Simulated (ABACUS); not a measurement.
# Single-point calculation at one volume of an equation of state of Si

System: Si (Fd-3m, 2 atoms in the cell).
Method: Kohn-Sham DFT of a periodic cell, PBEsol, PseudoDojo NC SR 0.4.1 PBEsol standard, no spin polarisation (ABACUS 3.10.1).

The structure derives from a Materials Project entry. It belongs to a series of runs on one base structure; here: volume scaled by 1.06.

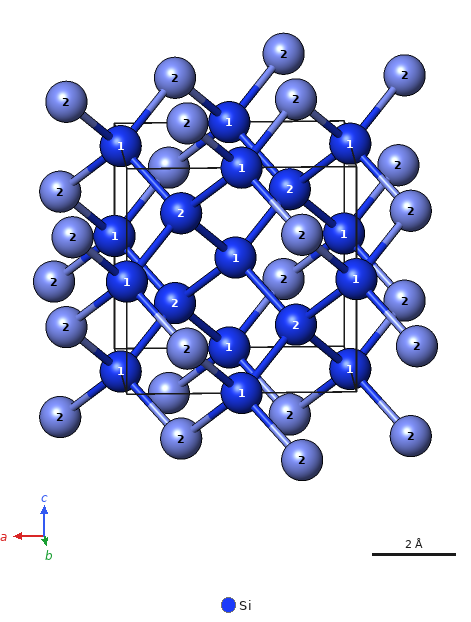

Figure 1. The structure (ball-and-stick view of the cell 4 times as large as that of the calculation, set on its symmetry axes, seen at an oblique angle; neighbours outside the cell are drawn fainter; atoms are numbered from 1 in the order of the input). An atom can appear more than once, as a periodic image.

Input file
```
INPUT_PARAMETERS
suffix              Si
calculation         scf
basis_type          pw
pseudo_dir          ./
symmetry            1
dft_functional      pbesol
ecutwfc             36
pseudo_rcut         7
nspin               1
nbands              8
ks_solver           dav
smearing_method     fd
smearing_sigma      0.00367493
scf_thr             1e-08
scf_nmax            100
mixing_type         broyden
mixing_beta         0.7
cal_force           1
cal_stress          1
kpar                4
```

File STRU
```
ATOMIC_SPECIES
Si 28.0850 Si.upf

LATTICE_CONSTANT
1.8897261246

LATTICE_VECTORS
0.0000000000 2.7752343705 2.7752343705
2.7752343705 0.0000000000 2.7752343705
2.7752343705 2.7752343705 0.0000000000

ATOMIC_POSITIONS
Direct

Si
0.0
2
0.5000000000 0.5000000000 0.5000000000 1 1 1
0.7500000000 0.7500000000 0.7500000000 1 1 1
```

File KPT
```
K_POINTS
0
Gamma
8 8 8 0 0 0
```

Launch command:
```bash
OMP_NUM_THREADS=1 mpirun -np 4 abacus > log
```

Output
```
ABACUS v3.10.1

               Atomic-orbital Based Ab-initio Computation at UStc

 ------------------------------------------------------------------------------------

 READING GENERAL INFORMATION
                           global_out_dir = OUT.Si/
                           global_in_card = INPUT
                               pseudo_dir = ./
                              orbital_dir =
                                    DSIZE = 4
                                    GSIZE = 1

 READING UNITCELL INFORMATION
                                    ntype = 1
                  lattice constant (Bohr) = 1.88973
              lattice constant (Angstrom) = 1

 READING ATOM TYPE 1
                               atom label = Si
                      L=0, number of zeta = 1
                      L=1, number of zeta = 1
                      L=2, number of zeta = 1
             number of atom for this type = 2

                        TOTAL ATOM NUMBER = 2
DIRECT COORDINATES
    atom                   x                   y                   z     mag                  vx                  vy                  vz
taud_Si1            0.5000000000        0.5000000000        0.5000000000  0.0000        0.0000000000        0.0000000000        0.0000000000
taud_Si2            0.7500000000        0.7500000000        0.7500000000  0.0000        0.0000000000        0.0000000000        0.0000000000

                          Volume (Bohr^3) = 288.487
                             Volume (A^3) = 42.7492

 Lattice vectors: (Cartesian coordinate: in unit of a_0)
                   +0            +2.77523            +2.77523
             +2.77523                  +0            +2.77523
             +2.77523            +2.77523                  +0
 Reciprocal vectors: (Cartesian coordinate: in unit of 2 pi/a_0)
            -0.180165           +0.180165           +0.180165
            +0.180165           -0.180165           +0.180165
            +0.180165           +0.180165           -0.180165
 The esolver type has been set to : ksdft_pw

                PAO radial cut off (Bohr) = 7

 Read in pseudopotential file is Si.upf
                     pseudopotential type = NC
          exchange-correlation functional = PBESOL
                 nonlocal core correction = 1
                        valence electrons = 4
                                     lmax = 2
                           number of zeta = 2
                     number of projectors = 6
                           L of projector = 0
                           L of projector = 0
                           L of projector = 1
                           L of projector = 1
                           L of projector = 2
                           L of projector = 2
     initial pseudo atomic orbital number = 8

 SETUP THE ELECTRONS NUMBER
            electron number of element Si = 4
      total electron number of element Si = 8
            AUTOSET number of electrons:  = 8
                           occupied bands = 4
                                   NBANDS = 8
                                   NLOCAL = 18

 SETUP THE PLANE WAVE BASIS
 energy cutoff for charge/potential (unit:Ry) = 144
            fft grid for charge/potential = [ 30, 30, 30 ]
                        fft grid division = [ 1, 1, 1 ]
        big fft grid for charge/potential = [ 30, 30, 30 ]
                                     nbxx = 27000
                                     nrxx = 27000

 SETUP PLANE WAVES FOR CHARGE/POTENTIAL
                    number of plane waves = 8393
                         number of sticks = 547

 PARALLEL PW FOR CHARGE/POTENTIAL
     PROC   COLUMNS(POT)             PW
        1            547           8393
 --------------- sum -------------------
        1            547           8393
                            number of |g| = 136
                                  max |g| = 12.9838
                                  min |g| = 0

----------- Double Check Mixing Parameters Begin ------------
mixing_type: broyden
mixing_beta: 0.7
mixing_gg0: 1
mixing_gg0_min: 0.1
mixing_ndim: 8
----------- Double Check Mixing Parameters End ------------

 LATTICE VECTORS: (CARTESIAN COORDINATE: IN UNIT OF A0)
                   +0            +2.77523            +2.77523
             +2.77523                  +0            +2.77523
             +2.77523            +2.77523                  +0
                       right hand lattice = 1
                                   NORM_A = 3.92477
                                   NORM_B = 3.92477
                                   NORM_C = 3.92477
                           ALPHA (DEGREE) = 60
                           BETA  (DEGREE) = 60
                           GAMMA (DEGREE) = 60

 The lattice vectors have been changed (STRU_SIMPLE.cif)

(for optimal symmetric configuration:)
                             BRAVAIS TYPE = 3
                     BRAVAIS LATTICE NAME = 03. Cubic F (face-centered)
                                    ibrav = 3
                                    IBRAV = 3
                                  BRAVAIS = FACE CENTERED CUBIC
                       LATTICE CONSTANT A = 5.55047
Original cell was already a primitive cell.
                        ROTATION MATRICES = 48
              PURE POINT GROUP OPERATIONS = 24
                   SPACE GROUP OPERATIONS = 48
                                       C2 = 3
                                       C3 = 8
                                       C4 = 0
                                       C6 = 0
                                       S1 = 6
                                       S3 = 0
                                       S4 = 6
                                       S6 = 0
                              POINT GROUP = T_d
               POINT GROUP IN SPACE GROUP = O_h

 SETUP K-POINTS
                                    nspin = 1
                   Input type of k points = Monkhorst-Pack(Gamma)
                                   nkstot = 512
                       right hand lattice = 1
(for reciprocal lattice: )
                             BRAVAIS TYPE = 2
                     BRAVAIS LATTICE NAME = 02. Cubic I (body-centered)
                                    ibrav = 2
                       right hand lattice = 1
(for k-lattice: )
                             BRAVAIS TYPE = 2
                     BRAVAIS LATTICE NAME = 02. Cubic I (body-centered)
                                    ibrav = 2
                       right hand lattice = 1
                        ROTATION MATRICES = 48
                               nkstot_ibz = 29
K-POINTS REDUCTION ACCORDING TO SYMMETRY
     IBZ    DIRECT_X    DIRECT_Y    DIRECT_Z  WEIGHT  ibz2bz
       1  0.00000000  0.00000000  0.00000000  0.0020       0
       2  0.12500000  0.12500000  0.12500000  0.0156       1
       3  0.25000000  0.25000000  0.25000000  0.0156       2
       4  0.37500000  0.37500000  0.37500000  0.0156       3
       5  0.50000000  0.50000000  0.50000000  0.0078       4
       6  0.12500000  0.12500000  0.00000000  0.0117       9
       7  0.25000000  0.25000000  0.12500000  0.0469      10
       8  0.37500000  0.37500000  0.25000000  0.0469      11
       9  0.50000000  0.50000000  0.37500000  0.0469      12
      10  0.50000000  0.37500000  0.37500000  0.0469      13
      11  0.37500000  0.25000000  0.25000000  0.0469      14
      12  0.12500000  0.12500000  0.25000000  0.0234      15
      13  0.25000000  0.25000000  0.00000000  0.0117      18
      14  0.37500000  0.37500000  0.12500000  0.0469      19
      15  0.50000000  0.50000000  0.25000000  0.0469      20
      16 -0.37500000  0.37500000  0.37500000  0.0469      21
      17  0.50000000  0.25000000  0.25000000  0.0234      22
      18  0.37500000  0.37500000  0.00000000  0.0117      27
      19  0.50000000  0.50000000  0.12500000  0.0469      28
      20 -0.25000000  0.37500000  0.37500000  0.0234      29
      21  0.50000000  0.50000000  0.00000000  0.0059      36
      22  0.37500000  0.25000000  0.12500000  0.0469      83
      23  0.50000000  0.37500000  0.25000000  0.0938      84
      24  0.50000000  0.37500000 -0.37500000  0.0469      85
      25  0.50000000  0.37500000  0.12500000  0.0469      92
      26  0.50000000  0.37500000 -0.25000000  0.0938      93
      27 -0.37500000  0.37500000  0.25000000  0.0469      94
      28 -0.12500000  0.50000000  0.37500000  0.0234     101
      29  0.50000000  0.25000000 -0.25000000  0.0117     166

                               nkstot now = 29
[... K-POINTS DIRECT COORDINATES: 29 rows ...]

           k-point number in this process = 8
       minimum distributed K point number = 7
[... stars of the k points ...]

[... K-POINTS CARTESIAN COORDINATES: 8 rows ...]

[... K-POINTS DIRECT COORDINATES: 8 rows ...]

 SETUP PLANE WAVES FOR WAVE FUNCTIONS
     energy cutoff for wavefunc (unit:Ry) = 36
              fft grid for wave functions = [ 30, 30, 30 ]
                    number of plane waves = 1363
                         number of sticks = 163

 PARALLEL PW FOR WAVE FUNCTIONS
     PROC   COLUMNS(POT)             PW
        1            163           1363
 --------------- sum -------------------
        1            163           1363

 SETUP NONLOCAL PSEUDOPOTENTIALS IN PLANE WAVE BASIS
 Si non-local projectors:
 projector 1 L=0
 projector 2 L=0
 projector 3 L=1
 projector 4 L=1
 projector 5 L=2
 projector 6 L=2
      TOTAL NUMBER OF NONLOCAL PROJECTORS = 36

 Init Non-Local PseudoPotential table :
 Init Non-Local-Pseudopotential done.

                                     npwx = 1067

 Make real space PAO into reciprocal space.
       max mesh points in Pseudopotential = 701
     dq(describe PAO in reciprocal space) = 0.01
                                    max q = 724

 number of pseudo atomic orbitals for Si is 2
WARNING: norm of atomic wavefunction # 1 of atomic type Si is 0.999877, renormalized
WARNING: norm of atomic wavefunction # 2 of atomic type Si is 0.99628, renormalized

 -------------------------------------------
 SELF-CONSISTENT
 -------------------------------------------
                                 init_chg = atomic

 PW ALGORITHM --------------- ION=   1  ELEC=   1--------------------------------
 Notice: Threshold on eigenvalues was too large.
 hsover_error=0.08 > DRHO=0.0496824
 Origin diag ethr = 0.01
 New diag ethr = 0.00062103

 Density error is 0.0483583776577
                          Error Threshold = 0.00062103043985
----------------------------------------------------------
     Energy           Rydberg                 eV
----------------------------------------------------------
 E_KohnSham     -16.9215877396       -230.2300124655
 E_Harris       -16.7226457521       -227.5232678639
 E_Fermi        0.4021305014         5.4712661586
----------------------------------------------------------

 PW ALGORITHM --------------- ION=   1  ELEC=   2--------------------------------

 Density error is 0.00388993830013
                          Error Threshold = 0.000604479720721
----------------------------------------------------------
     Energy           Rydberg                 eV
----------------------------------------------------------
 E_KohnSham     -16.9220183907       -230.2358717739
 E_Harris       -16.8627335756       -229.4292604838
 E_Fermi        0.4190263342         5.7011457568
----------------------------------------------------------

 PW ALGORITHM --------------- ION=   1  ELEC=   3--------------------------------

 Density error is 2.74116355492e-05
                          Error Threshold = 4.86242287517e-05
----------------------------------------------------------
     Energy           Rydberg                 eV
----------------------------------------------------------
 E_KohnSham     -16.9222675842       -230.2392622256
 E_Harris       -16.9224747723       -230.2420811642
 E_Fermi        0.4260341956         5.7964926034
----------------------------------------------------------

 PW ALGORITHM --------------- ION=   1  ELEC=   4--------------------------------

 Density error is 7.82475803842e-07
                          Error Threshold = 3.42645444365e-07
----------------------------------------------------------
     Energy           Rydberg                 eV
----------------------------------------------------------
 E_KohnSham     -16.9222797898       -230.2394282914
 E_Harris       -16.9212777612       -230.2257949934
 E_Fermi        0.4261009434         5.7974007537
----------------------------------------------------------

 PW ALGORITHM --------------- ION=   1  ELEC=   5--------------------------------

 Density error is 1.2376721182e-07
                          Error Threshold = 9.78094754803e-09
----------------------------------------------------------
     Energy           Rydberg                 eV
----------------------------------------------------------
 E_KohnSham     -16.9222800269       -230.2394315176
 E_Harris       -16.9224665496       -230.2419692885
 E_Fermi        0.4262407638         5.7993031082
----------------------------------------------------------

 PW ALGORITHM --------------- ION=   1  ELEC=   6--------------------------------

 Density error is 7.2168600597e-09
                          Error Threshold = 1.54709014775e-09
----------------------------------------------------------
     Energy           Rydberg                 eV
----------------------------------------------------------
 E_KohnSham     -16.9222800507       -230.2394318412
 E_KS(sigma->0) -16.9222789255       -230.2394165318
 E_Harris       -16.9222051461       -230.2384127125
 E_band         0.3593654510         4.8894177978
 E_one_elec     4.4550234465         60.6137035965
 E_Hartree      1.1326157496         15.4100278389
 E_xc           -6.0755816433        -82.6625290134
 E_Ewald        -16.4343353531       -223.6006036444
 E_entropy(-TS) -0.0000022504        -0.0000306188
 E_descf        0.0000000000         0.0000000000
 E_exx          0.0000000000         0.0000000000
 E_Fermi        0.4262315389         5.7991775968
----------------------------------------------------------

 charge density convergence is achieved
 final etot is -230.23943184 eV
 EFERMI = 5.7991775968 eV

 STATE ENERGY(eV) AND OCCUPATIONS    NSPIN == 1
 1/8 kpoint (Cartesian) = 0.0000 0.0000 0.0000 (1067 pws)
       1       -6.03694     0.00390625
       2        5.51596     0.00389275
       3        5.51596     0.00389275
       4        5.51596     0.00389275
       5        8.00023    2.97592e-22
       6        8.00023    2.97592e-22
       7        8.00023    2.97592e-22
       8        8.07999    6.03799e-23

 2/8 kpoint (Cartesian) = 0.022521 0.022521 0.022521 (1034 pws)
       1       -5.84349      0.0312500
       2        3.91271      0.0312500
       3        5.24162      0.0312496
       4        5.24162      0.0312496
       5        7.74054    4.28914e-19
       6        8.40195    7.71746e-25
       7        8.40195    7.71746e-25
       8        9.63025    1.65423e-35

 3/8 kpoint (Cartesian) = 0.045041 0.045041 0.045041 (1053 pws)
       1       -5.28013      0.0312500
       2        1.67244      0.0312500
       3        4.79105      0.0312500
       4        4.79105      0.0312500
       5        7.23792    9.95675e-15
       6        8.91549    2.67224e-29
       7        8.91549    2.67224e-29
       8        11.8271    1.37145e-54

 4/8 kpoint (Cartesian) = 0.067562 0.067562 0.067562 (1050 pws)
       1       -4.44004      0.0312500
       2      -0.247935      0.0312500
       3        4.47593      0.0312500
       4        4.47593      0.0312500
       5        6.87056    1.54491e-11
       6        8.90465    3.31911e-29
       7        8.90465    3.31911e-29
       8        13.0557    2.92091e-65

 5/8 kpoint (Cartesian) = 0.090082 0.090082 0.090082 (1056 pws)
       1       -3.85097      0.0156250
       2       -1.20513      0.0156250
       3        4.36774      0.0156250
       4        4.36774      0.0156250
       5        6.74208    1.00889e-10
       6        8.81273    1.04327e-28
       7        8.81273    1.04327e-28
       8        12.9458    1.31574e-64

 6/8 kpoint (Cartesian) = 0.0000 0.0000 0.045041 (1038 pws)
       1       -5.77824      0.0234375
       2        4.10465      0.0234375
       3        4.75551      0.0234375
       4        4.75551      0.0234375
       5        7.45809    9.13730e-17
       6        9.07567    8.14111e-31
       7        9.07567    8.14111e-31
       8        9.27685    1.45608e-32

[... levels at 2 further k points ...]

------------------------------------------------------------------------------------------
 TOTAL-FORCE (eV/Angstrom)
------------------------------------------------------------------------------------------
                       Si1         0.0000000000         0.0000000000         0.0000000000
                       Si2         0.0000000000         0.0000000000         0.0000000000
------------------------------------------------------------------------------------------

----------------------------------------------------------------
 TOTAL-STRESS (KBAR)
----------------------------------------------------------------
       -53.0687562100         0.0000000000        -0.0000000000
        -0.0000000000       -53.0687562100         0.0000000000
        -0.0000000000         0.0000000000       -53.0687562100
----------------------------------------------------------------
 TOTAL-PRESSURE: -53.068756 KBAR

 --------------------------------------------
 !FINAL_ETOT_IS -230.2394318411546692 eV
 --------------------------------------------
```

Standard output
```
ABACUS v3.10.1

               Atomic-orbital Based Ab-initio Computation at UStc

 UNIFORM GRID DIM        : 30 * 30 * 30
 UNIFORM GRID DIM(BIG)   : 30 * 30 * 30
 ---------------------------------------------------------
 Self-consistent calculations for electrons
 ---------------------------------------------------------
 SPIN    KPOINTS         PROCESSORS  THREADS
 1       29              4           4
 ---------------------------------------------------------
 Use plane wave basis
 ---------------------------------------------------------
 ELEMENT NATOM       XC
 Si      2
 ---------------------------------------------------------
 Initial plane wave basis and FFT box
 ---------------------------------------------------------
 -------------------------------------------
 SELF-CONSISTENT :
 -------------------------------------------
 START CHARGE      : atomic
 ITER       ETOT/eV          EDIFF/eV         DRHO     TIME/s
 DA1     -2.30230012e+02   0.00000000e+00   4.8358e-02   0.19
 DA2     -2.30235872e+02  -5.85930845e-03   3.8899e-03   0.08
 DA3     -2.30239262e+02  -3.39045170e-03   2.7412e-05   0.09
 DA4     -2.30239428e+02  -1.66065763e-04   7.8248e-07   0.12
 DA5     -2.30239432e+02  -3.22620247e-06   1.2377e-07   0.11
 DA6     -2.30239432e+02  -3.23566606e-07   7.2169e-09   0.10
----------------------------------------------------------------
 TOTAL-STRESS (KBAR)
----------------------------------------------------------------
       -53.0687562100         0.0000000000        -0.0000000000
        -0.0000000000       -53.0687562100         0.0000000000
        -0.0000000000         0.0000000000       -53.0687562100
----------------------------------------------------------------
 TOTAL-PRESSURE: -53.068756 KBAR
```

Results in brief

- outcome: converged
- space group (tolerance 0.01 Å): Fd-3m (227)
- electrons treated: 8
- free energy: −230.2394 eV
- Fermi energy: 5.799 eV
- gap on the k-point mesh: 0.61 eV
- pressure: −5.31 GPa
- largest force (length of the vector): under 0.001 eV/Å
- hardware: 4 threads of AMD EPYC (Zen 5), 32 GiB of memory available, shared host
- wall time: 1 s (CPU time 3.9 s)
- peak memory: 0.2 GiB

The cell is under a tension of 5.3 GPa at this level, so it is not at its volume of zero pressure.
